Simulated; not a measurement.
# TaN: geometry relaxation (part 2 of 4)

The same run, continued: TaN (slab, 36 atoms in the cell); DFT PBEsol, scalar-relativistic, plane waves, PAW, no spin polarisation; cutoff 420 eV, 3×8×1 k-mesh, Gaussian smearing of 0.1 eV. The structure derives from an entry of the Crystallography Open Database. The input holds or restrains some coordinates. It belongs to a series of runs on one base structure; here: flat (0 0 1) slab.

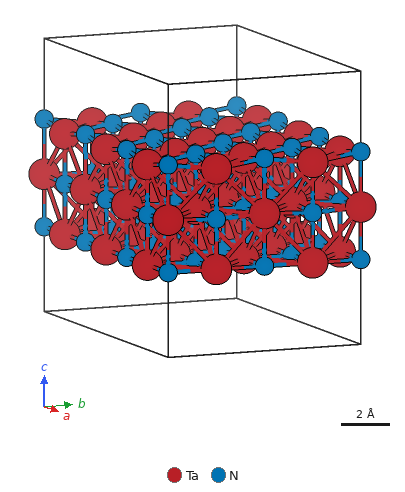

**Figure 1.** The geometry at step 4 of the log (ball-and-stick view of the 1 × 2 repeat of the cell, with the vacuum cut short, seen slightly off an axis).

## Log, continued
```
SCF iter   1: F=—  HF=-183355.082636 eV  |F-HF|=—  |Δ(HF+E_count)|=         —  Δρ=8.52e-3  dr2=2.07e0  ethr=6.33e-4  p=0.000 e·Å  D=3.50e-6 V/Å  ΔV_dip=-0.00 eV  dr2_dipole=1.88e-1  V_vac-E_F(+/−)=3.82/3.82 eV  ⟨swp⟩=2.0  Hψ=7264  notcnv=0  defer=222
efield: sawtooth ramp at fractional position 0.6787 (handed on by an earlier solve), width 0.0400; the density the first Hamiltonian is built on has a dipole p = 0.000 e·Å; the dipole correction subtracts the counter field D = 3.50e-6 V/Å, which shifts the + side's vacuum level by -0.00 eV against the − side's; the planar-averaged density in the ramp window peaks in size at 7.6e-6 e/Å³
preconditioner: auto → LDOS  [metal: Δε(μ)=0.038 eV  Ē_g=8.878 eV  σ=0.100 eV  W_gap=0.21  n_scr=210 (ndim 8)  ℏωp=15.3 eV  f_vac=0.553  D(μ)=19.53/eV (n_scr^D=110)  β→1.0]
SCF iter   2: F=—  HF=-183354.893779 eV  |F-HF|=—  |Δ(HF+E_count)|=   1.89e-1  Δρ=3.71e-3  dr2=1.42e-1  ethr=6.33e-4  p=0.098 e·Å  D=1.66e-2 V/Å  ΔV_dip=-0.31 eV  dr2_dipole=9.42e-3  V_vac-E_F(+/−)=3.54/3.85 eV  ⟨swp⟩=2.2  Hψ=2713  notcnv=0  defer=222
SCF iter   3: F=—  HF=-183354.869574 eV  |F-HF|=—  |Δ(HF+E_count)|=   2.42e-2  Δρ=1.15e-3  dr2=3.28e-2  ethr=4.38e-5  p=0.110 e·Å  D=1.87e-2 V/Å  ΔV_dip=-0.35 eV  dr2_dipole=1.91e-4  V_vac-E_F(+/−)=3.51/3.85 eV  ⟨swp⟩=3.2  Hψ=4082  notcnv=0  defer=233
SCF iter   4: F=—  HF=-183354.866540 eV  |F-HF|=—  |Δ(HF+E_count)|=   3.03e-3  Δρ=3.35e-4  dr2=2.76e-3  ethr=1.01e-5  p=0.130 e·Å  D=2.20e-2 V/Å  ΔV_dip=-0.41 eV  dr2_dipole=1.24e-6  V_vac-E_F(+/−)=3.46/3.87 eV  ⟨swp⟩=2.0  Hψ=2559  notcnv=0  defer=233
SCF iter   5: F=—  HF=-183354.866309 eV  |F-HF|=—  |Δ(HF+E_count)|=   2.31e-4  Δρ=6.68e-5  dr2=1.44e-4  ethr=8.50e-7  p=0.140 e·Å  D=2.38e-2 V/Å  ΔV_dip=-0.44 eV  dr2_dipole=2.29e-5  V_vac-E_F(+/−)=3.44/3.88 eV  ⟨swp⟩=2.2  Hψ=2767  notcnv=0  defer=233
SCF iter   6: F=-183354.866329 eV  HF=-183354.866333 eV  |F-HF|=3.40e-6  |Δ(HF+E_count)|=   2.37e-5  Δρ=1.91e-5  dr2=1.02e-5  ethr=3.09e-8  p=0.147 e·Å  D=2.50e-2 V/Å  ΔV_dip=-0.46 eV  dr2_dipole=5.97e-6  V_vac-E_F(+/−)=3.43/3.89 eV  ⟨swp⟩=28.1  Hψ=25650  notcnv=0
SCF 2 converged in 6 iterations: F = -183354.866329 eV  dr2 = 1.02e-5
[... from here on the iterations of each SCF are left out, up to the last one ...]
relax step   2: F+E_penalty+E_count = -183354.86632913 eV  Δ(F+E_penalty+E_count) = -1.604e0 eV  max|allowed force component| = 4.951e-1 eV/Å  Δτ_max = 0.1257 Å  (6 SCF iters, dr2 threshold 1.00e-4 eV, accepted)
efield: sawtooth ramp at fractional position 0.6787 (handed on by an earlier solve), width 0.0400; the density the first Hamiltonian is built on has a dipole p = 0.147 e·Å; the dipole correction subtracts the counter field D = 2.50e-2 V/Å, which shifts the + side's vacuum level by -0.46 eV against the − side's; the planar-averaged density in the ramp window peaks in size at 8.6e-6 e/Å³
preconditioner: auto → LDOS  [metal: Δε(μ)=0.023 eV  Ē_g=8.829 eV  σ=0.100 eV  W_gap=0.13  n_scr=210 (ndim 8)  ℏωp=15.3 eV  f_vac=0.554  D(μ)=21.34/eV (n_scr^D=126)  β→1.0]
SCF 3 converged in 5 iterations: F = -183354.971168 eV  dr2 = 1.47e-5
relax step   3: F+E_penalty+E_count = -183354.97116807 eV  Δ(F+E_penalty+E_count) = -1.048e-1 eV  max|allowed force component| = 1.288e-1 eV/Å  Δτ_max = 0.0605 Å  (5 SCF iters, dr2 threshold 1.53e-5 eV, accepted)
efield: sawtooth ramp at fractional position 0.6787 (handed on by an earlier solve), width 0.0400; the density the first Hamiltonian is built on has a dipole p = 0.142 e·Å; the dipole correction subtracts the counter field D = 2.41e-2 V/Å, which shifts the + side's vacuum level by -0.45 eV against the − side's; the planar-averaged density in the ramp window peaks in size at 8.8e-6 e/Å³
preconditioner: auto → LDOS  [metal: Δε(μ)=0.010 eV  Ē_g=8.829 eV  σ=0.100 eV  W_gap=0.06  n_scr=210 (ndim 8)  ℏωp=15.3 eV  f_vac=0.554  D(μ)=21.66/eV (n_scr^D=128)  β→1.0]
SCF 4 converged in 6 iterations: F = -183354.974369 eV  dr2 = 3.60e-7
relax step   4: F+E_penalty+E_count = -183354.97436856 eV  Δ(F+E_penalty+E_count) = -3.200e-3 eV  max|allowed force component| = 3.390e-2 eV/Å  Δτ_max = 0.0071 Å  (6 SCF iters, dr2 threshold 1.12e-6 eV, accepted)
SCF iter   1: F=—  HF=-183354.973999 eV  |F-HF|=—  |Δ(HF+E_count)|=         —  Δρ=1.54e-4  dr2=9.38e-4  ethr=7.29e-6  p=0.141 e·Å  D=2.39e-2 V/Å  ΔV_dip=-0.44 eV  dr2_dipole=9.12e-5  V_vac-E_F(+/−)=3.47/3.91 eV  ⟨swp⟩=2.0  Hψ=2709  notcnv=0
efield: sawtooth ramp at fractional position 0.6787 (handed on by an earlier solve), width 0.0400; the density the first Hamiltonian is built on has a dipole p = 0.141 e·Å; the dipole correction subtracts the counter field D = 2.39e-2 V/Å, which shifts the + side's vacuum level by -0.44 eV against the − side's; the planar-averaged density in the ramp window peaks in size at 8.9e-6 e/Å³
preconditioner: auto → LDOS  [metal: Δε(μ)=0.022 eV  Ē_g=8.832 eV  σ=0.100 eV  W_gap=0.12  n_scr=210 (ndim 8)  ℏωp=15.3 eV  f_vac=0.554  D(μ)=21.44/eV (n_scr^D=126)  β→1.0]
SCF iter   2: F=—  HF=-183354.973919 eV  |F-HF|=—  |Δ(HF+E_count)|=   7.98e-5  Δρ=6.94e-5  dr2=1.03e-4  ethr=2.89e-7  p=0.141 e·Å  D=2.40e-2 V/Å  ΔV_dip=-0.45 eV  dr2_dipole=1.19e-5  V_vac-E_F(+/−)=3.47/3.91 eV  ⟨swp⟩=2.2  Hψ=3156  notcnv=0
SCF iter   3: F=—  HF=-183354.973906 eV  |F-HF|=—  |Δ(HF+E_count)|=   1.26e-5  Δρ=2.11e-5  dr2=2.87e-5  ethr=3.19e-8  p=0.141 e·Å  D=2.39e-2 V/Å  ΔV_dip=-0.44 eV  dr2_dipole=3.76e-6  V_vac-E_F(+/−)=3.47/3.91 eV  ⟨swp⟩=2.9  Hψ=3552  notcnv=0
SCF iter   4: F=—  HF=-183354.974739 eV  |F-HF|=—  |Δ(HF+E_count)|=   8.33e-4  Δρ=8.47e-6  dr2=2.81e-6  ethr=8.85e-9  p=0.141 e·Å  D=2.39e-2 V/Å  ΔV_dip=-0.44 eV  dr2_dipole=4.77e-7  V_vac-E_F(+/−)=3.47/3.91 eV  ⟨swp⟩=2.6  Hψ=3256  notcnv=0
SCF iter   5: F=—  HF=-183354.974739 eV  |F-HF|=—  |Δ(HF+E_count)|=   3.62e-7  Δρ=2.38e-6  dr2=2.56e-7  ethr=8.66e-10  p=0.141 e·Å  D=2.39e-2 V/Å  ΔV_dip=-0.44 eV  dr2_dipole=6.04e-8  V_vac-E_F(+/−)=3.47/3.91 eV  ⟨swp⟩=2.2  Hψ=2540  notcnv=0
SCF iter   6: F=-183354.974739 eV  HF=-183354.974739 eV  |F-HF|=8.04e-8  |Δ(HF+E_count)|=   6.08e-8  Δρ=8.04e-7  dr2=7.07e-9  ethr=3.09e-11  p=0.141 e·Å  D=2.39e-2 V/Å  ΔV_dip=-0.44 eV  dr2_dipole=2.05e-10  V_vac-E_F(+/−)=3.47/3.91 eV  ⟨swp⟩=19.8  Hψ=18057  notcnv=0
SCF 5 converged in 6 iterations: F = -183354.974739 eV  dr2 = 7.07e-9
relax step   5: F+E_penalty+E_count = -183354.97473881 eV  Δ(F+E_penalty+E_count) = -3.703e-4 eV  max|allowed force component| = 1.133e-2 eV/Å  Δτ_max = 0.0021 Å  (6 SCF iters, accepted)
WARN: The output density's exchange-correlation potential varies sharply where the density is thin. Do not read a vacuum level from v_tot or v_xc, or from such a field of the output density. On a cell that repeats whose density bears no net charge and no dipole along the vacuum's axis use v_es (v_loc + v_h of the components); under efield.dipole_correction with no amplitude use v_es + v_field, which holds any external_charges[].barrier, or the levels of the report's work_function block, which leave it out; under a non-zero efield.amplitude the vacuum is tilted and has no level; on a cell that repeats and bears such a dipole with no correction it is tilted too, and efield.dipole_correction with no amplitude gives each side of its ramp a level where efield: is served; in a cell that repeats whose density bears a net charge (total_charge, or a fill off its count) it is curved and has none; of a slab under crystal.periodic whose density bears no net charge use v_es, which has a level on each side, short of where the two are joined; of another it falls or rises all the way out and has none; of a slab beside external_charges read slab_vacuum_level instead, which it has where they leave it neutral. The grid or the basis barely resolves most such structure, and the values can differ between equally converged runs; as a rule a tighter scf.convergence.dr2_threshold does not remove it. Where the density itself ripples (under the LDA too) a higher basis.ecutwfc lessens it. The files hold the spikes' plane waves up to the density's cutoff. Files: v_tot_of_output_density and the like, and their columns of v_z.tsv (output.write_potential); v_xc_of_output_density and the like, and their columns of v_comp_z.tsv (output.write_potential_components). Measured: with its Gaussian average of σ = 0.25 Å subtracted twice, the exchange-correlation potential is over 0.1 eV at 14532 of the grid points where the equally averaged density (valence and model cores) is under 1e-3 e/Å³, and 1.28 eV at the most among them, at an averaged density of 9.1e-7 e/Å³. The input density's (outcome.potential() and, of a run that writes arrays, v_tot and v_xc) is over 0.1 eV, so measured, at 11280 points of its own thin density, 1.01 eV at the most. See output.write_potential in the manual, Limitations
SCF converged after 6 iterations
Free energy (F): -183354.974739 eV
Harris-Foulkes:  -183354.974739 eV  (|F-HF|=8.04e-8)
Internal energy: -183354.867310 eV  (E = F + TS)
E sigma→0 (E₀):  -183354.921025 eV
Entropy (-TS):   -0.107428 eV (-2.984 meV/atom)
Fermi energy:    5.341506 eV
Dipole field:    D = 0.023880 V/Å  (p = 0.140719 e·Å, saw-weighted, corrected)
Work function:   Φ+ = 3.4681 eV   Φ− = 3.9116 eV
Levels:          The Fermi level and band energies are counted from a zero that moves with the ramp; work functions are not
--- Per-component energies (eV) ---
  E_band       = -5942.490450
  E_kinetic    = 8937.808494
  E_local      = -233705.508748  (includes V_loc(G=0)·N_el)
  E_nonlocal   = 1125.444422
  E_hartree    = 112576.350101
  E_xc         = -4974.168630
  E_vxc        = -5032.970790  (∫ρ·V_xc dr)
  E_paw        = -151110.076399  (= ΣΔE_a)
  E_vpaw       = -2420.084641  (= ΣTr[D̂ρ^β])
  E_aug_tail   = 0.004150  (compensation charges beyond the density's cutoff)
  E_efield     = 0.001680  (sawtooth field / dipole correction)
  E_vefield    = 0.101635  (∫n·V_field dr)
  E_ewald      = 83790.926204
  E_core_change = 4.351415  (= ΣΔE_core)
  E_smearing   = -0.107428  (= −TS)
  E_closure    = 0.000000  (closes the sum)
  Σ components = -183354.974739   (vs F -183354.974739, Δ=0.00e0)
--- Forces (eV/Å), atoms counted from 1 ---
  atom   1  Ta    -0.00000000     0.00000000     0.96105822
  atom   2  N      0.00000000     0.00000000    -0.95998374
  atom   3  Ta    -0.00000000     0.00000000     0.00859930
  atom   4  N      0.00000000     0.00000000    -0.01133150
  atom   5  Ta    -0.00000000     0.00000000     0.00859930
  atom   6  N      0.00000000     0.00000000    -0.01133150
  atom   7  Ta    -0.00000000     0.00000000     0.96105822
  atom   8  N      0.00000000     0.00000000    -0.95998374
  atom   9  Ta    -0.00000000     0.00000000     0.96105822
  atom  10  N      0.00000000     0.00000000    -0.95998374
  atom  11  Ta    -0.00000000    -0.00000000     0.00859930
  atom  12  N      0.00000000     0.00000000    -0.01133150
  atom  13  Ta    -0.00000000     0.00000000     0.00859930
  atom  14  N      0.00000000     0.00000000    -0.01133150
  atom  15  Ta    -0.00000000     0.00000000     0.96105822
  atom  16  N      0.00000000     0.00000000    -0.95998374
  atom  17  Ta    -0.00000000     0.00000000     0.96105822
  atom  18  N      0.00000000     0.00000000    -0.95998374
  atom  19  Ta    -0.00000000     0.00000000     0.00859930
  atom  20  N      0.00000000    -0.00000000    -0.01133150
  atom  21  Ta    -0.00000000     0.00000000     0.00859930
  atom  22  N      0.00000000     0.00000000    -0.01133150
  atom  23  Ta    -0.00000000     0.00000000     0.96105822
  atom  24  N      0.00000000     0.00000000    -0.95998374
  atom  25  Ta    -0.00000000     0.00000000     0.00406273
  atom  26  N      0.00000000     0.00000000    -0.00238490
  atom  27  Ta    -0.00000000     0.00000000     0.00406273
  atom  28  N      0.00000000     0.00000000    -0.00238490
  atom  29  Ta    -0.00000000     0.00000000     0.00406273
  atom  30  N      0.00000000     0.00000000    -0.00238490
  atom  31  Ta    -0.00000000     0.00000000     0.00406273
  atom  32  N      0.00000000     0.00000000    -0.00238490
  atom  33  Ta    -0.00000000     0.00000000     0.00406273
  atom  34  N      0.00000000     0.00000000    -0.00238490
  atom  35  Ta    -0.00000000     0.00000000     0.00406273
  atom  36  N      0.00000000     0.00000000    -0.00238490
  max |Σ_I F_I| component: 1.21e-4 eV/Å
--- Band table (eV; the first three rows and the last of 10) ---
  k-point 0: bands = ["-64.0259", "-64.0157", "-64.0157", "-63.9957", "-63.9957", "-63.9858", "-63.8531", "-63.8413", "-63.8413", "-63.8193", "-63.8193", "-63.8092", "-63.6279", "-63.6198", "-63.6198", "-63.6018", "-63.6018", "-63.5918", "-30.8105", "-30.8089", "-30.7804", "-30.7644", "-30.7644", "-30.7460", "-30.7460", "-30.7039", "-30.7039", "-30.6712", "-30.6712", "-30.6681", "-30.6681", "-30.6630", "-30.6622", "-30.6131", "-30.6094", "-30.6018", "-30.6018", "-30.5675", "-30.5675", "-30.4935",
      "-30.4935", "-30.4901", "-30.4901", "-30.4786", "-30.4786", "-30.4495", "-30.3837", "-30.3816", "-30.3690", "-30.3690", "-30.3665", "-30.3665", "-30.3594", "-30.3588", "-30.2816", "-30.2816", "-30.2652", "-30.2649", "-30.2594", "-30.2594", "-30.1507", "-30.1507", "-30.1237", "-30.1237", "-30.1099", "-30.0433", "-30.0426", "-30.0395", "-30.0395", "-30.0336", "-29.9813", "-29.9813", "-12.9145", "-12.2214", "-12.2214", "-12.1409", "-11.7846", "-11.7846", "-11.5203", "-11.1706",
      "-11.0017", "-10.9071", "-10.9071", "-10.6232", "-10.6232", "-10.5296", "-10.5296", "-10.4913", "-10.1388", "-10.1388", "-2.9501", "-2.9501", "-2.4319", "-2.4319", "-2.3554", "-2.3554", "-2.3074", "-2.3074", "-2.0680", "-1.4681", "-1.4681", "-1.4475", "-1.4448", "-1.3182", "-1.2120", "-1.2120", "-1.0964", "-1.0964", "-0.9670", "-0.9670", "-0.9315", "-0.9315", "-0.5549", "-0.5010", "-0.5010", "-0.3199", "-0.3199", "-0.1627", "-0.1627", "-0.1281",
      "-0.1278", "-0.0455", "-0.0455", "0.1684", "0.1684", "0.3129", "0.4119", "0.4171", "0.4228", "0.4228", "0.4271", "0.4353", "0.4353", "0.4843", "0.4853", "0.6394", "0.6516", "0.6516", "0.6803", "0.6803", "1.6622", "1.6634", "1.7366", "1.7546", "1.7571", "1.9051", "1.9990", "1.9990", "2.1439", "2.1453", "3.1005", "3.1005", "3.1056", "3.9681", "3.9681", "4.0331", "4.0331", "4.4019", "4.4023", "4.6621",
      "4.6958", "4.6958", "4.9071", "4.9077", "5.1420", "5.1420", "5.2439", "5.2439", "5.4790", "5.4790", "5.6788", "5.6788", "5.8397", "5.9259", "5.9259", "6.4239", "6.4239", "6.6946", "6.7752", "6.7752", "6.8049", "6.8547", "6.8921", "6.8921", "6.9112", "7.0089", "7.0091", "7.2420", "7.2420", "7.4107", "7.4107", "7.4810", "7.4810", "7.6535", "7.7518", "7.7518", "8.0334", "8.0334"]
  k-point 1: bands = ["-64.0243", "-64.0149", "-64.0149", "-63.9964", "-63.9964", "-63.9873", "-63.8513", "-63.8402", "-63.8402", "-63.8199", "-63.8199", "-63.8107", "-63.6267", "-63.6193", "-63.6193", "-63.6027", "-63.6027", "-63.5933", "-30.8022", "-30.8022", "-30.8008", "-30.7927", "-30.7731", "-30.7623", "-30.7623", "-30.7608", "-30.7608", "-30.6958", "-30.6958", "-30.6708", "-30.6652", "-30.6652", "-30.6478", "-30.6269", "-30.6068", "-30.5906", "-30.5906", "-30.5537", "-30.5537", "-30.5401",
      "-30.5401", "-30.4784", "-30.4784", "-30.4690", "-30.4383", "-30.4383", "-30.3977", "-30.3915", "-30.3852", "-30.3852", "-30.3470", "-30.3331", "-30.2913", "-30.2864", "-30.2864", "-30.2809", "-30.2653", "-30.2653", "-30.2463", "-30.2463", "-30.1847", "-30.1847", "-30.0976", "-30.0872", "-30.0872", "-30.0674", "-30.0549", "-30.0390", "-30.0390", "-30.0136", "-29.9850", "-29.9850", "-12.7972", "-12.1139", "-12.1139", "-12.0680", "-11.6989", "-11.6989", "-11.4139", "-11.0624",
      "-10.9272", "-10.8077", "-10.8077", "-10.5396", "-10.5396", "-10.4284", "-10.4284", "-10.4198", "-10.0558", "-10.0558", "-3.0780", "-3.0780", "-2.6522", "-2.6522", "-2.5979", "-2.5979", "-2.4623", "-2.4623", "-2.1166", "-1.8822", "-1.6769", "-1.6769", "-1.4559", "-1.4367", "-1.3137", "-1.3137", "-1.2383", "-1.2383", "-1.0300", "-1.0300", "-0.9889", "-0.9889", "-0.8052", "-0.7587", "-0.7587", "-0.3827", "-0.3827", "-0.3612", "-0.3612", "-0.3228",
      "-0.2566", "-0.1887", "-0.1887", "-0.1349", "0.0193", "0.0193", "0.0256", "0.0738", "0.1199", "0.1199", "0.2992", "0.2992", "0.4704", "0.4719", "0.5119", "0.5119", "0.5573", "0.6333", "0.6333", "0.8717", "1.0743", "1.0936", "1.2268", "1.5024", "1.6972", "2.0633", "2.3064", "2.3064", "2.4100", "2.7360", "3.3371", "3.3371", "3.6211", "4.0023", "4.0023", "4.0837", "4.0837", "4.2777", "4.5494", "4.6935",
      "4.6935", "4.7360", "4.9525", "5.0415", "5.2288", "5.2288", "5.2479", "5.2479", "5.5267", "5.5267", "5.6162", "5.6162", "6.0927", "6.0927", "6.2080", "6.3603", "6.3603", "6.7899", "6.7899", "6.7928", "6.8620", "6.9030", "6.9439", "7.2418", "7.2418", "7.2853", "7.4602", "7.4602", "7.5411", "7.5411", "7.6326", "7.6326", "7.6866", "7.9491", "7.9491", "8.0004", "8.0004", "8.1092"]
```

Time and hardware: a run of the PBEsol relaxation behind this (36 atoms in its input) took 7 min on 4 threads of Intel Xeon Platinum 8259CL (Skylake/Cascade Lake), with a peak memory of 4.5 GiB. The command was `dft run input.yaml --threads 4 --pin off --max-ram 11264MiB --backend cpu --events-out ev --progress --plain --runs-dir out`. The host was shared with other jobs. The program was a development build.
